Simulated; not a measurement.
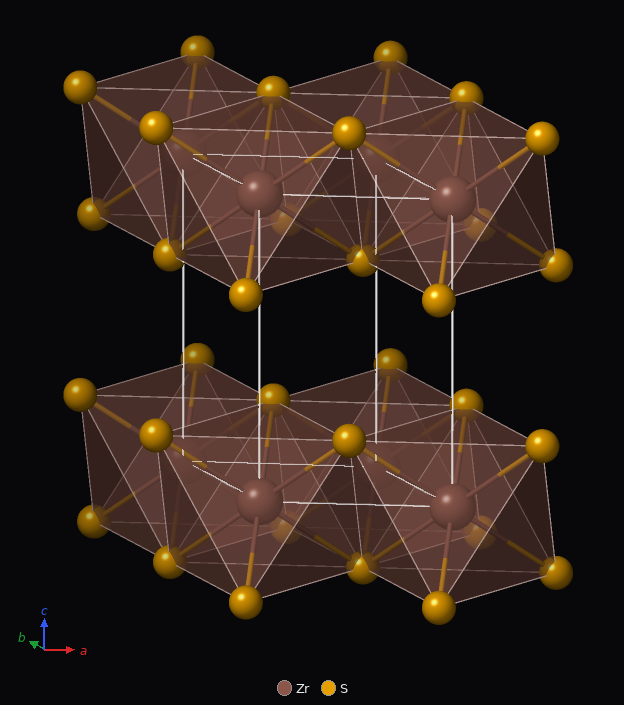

The crystal in a polyhedral representation, seen slightly off an axis. The wireframe shows the conventional unit cell. A few atoms beyond the faces are included. Cell: a = 3.63 Å, b = 3.63 Å, c = 5.89 Å, α = 90.00°, β = 90.00°, γ = 120.00°.

The initial geometry was a structure listed in the Materials Project. Earlier steps of the study may have refined or changed the cell and positions. It was run through an electronic-structure code as a DFT input.

Describe the arrangement of the atoms.

Answer. This is ZrS2. Its lattice is primitive hexagonal, its space group P-3m1 (No. 164). The structure is of the kind named cadmium iodide (CdI₂, 1T) type. With Z = 1, the cell contains 1 Zr, 2 S. The polyhedra are ZrS6 octahedra; they share edges. The coordination shell of Zr holds six S in an octahedral arrangement at about 2.5 Å. The coordination shell of S holds three Zr in a trigonal pyramidal arrangement at about 2.5 Å. Some metal-metal contacts may not be counted.

The numbers come from DFT PBEsol, scalar-relativistic, plane waves, PAW, using E_cut = 420 eV, k-points on a 12×12×6 grid, Gaussian smearing of 0.02 eV, no spin polarisation.

What is the band gap, if any?

Answer. A semiconductor at this level, with a gap of 0.77 eV, indirect.

What charge does Bader's analysis assign to each element?

Answer. Zr +2.03 e; S -1.01 e.

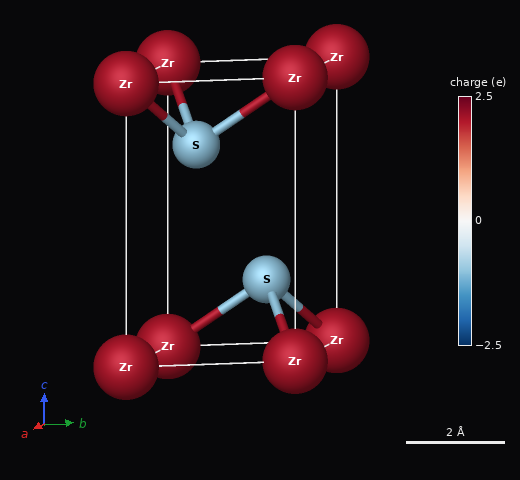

The atoms coloured by those charges. The run's cell of 3 atoms is drawn.

Is this the optimised geometry for these settings?

Answer. Yes. All forces vanish to within 0.01 eV/Å. The pressure is 0.0 GPa, close to zero.

Run time: the PBEsol single point behind this (3 atoms in its input) took 69 s (wall time) on one thread of Arm Neoverse N1, with a peak memory of 0.46 GiB. The command was `dft run input.yaml --threads 1 --pin off --max-ram 2560MiB --backend cpu --events-out ev --progress --plain --runs-dir out`. The host was shared with other jobs. The program was a development build.
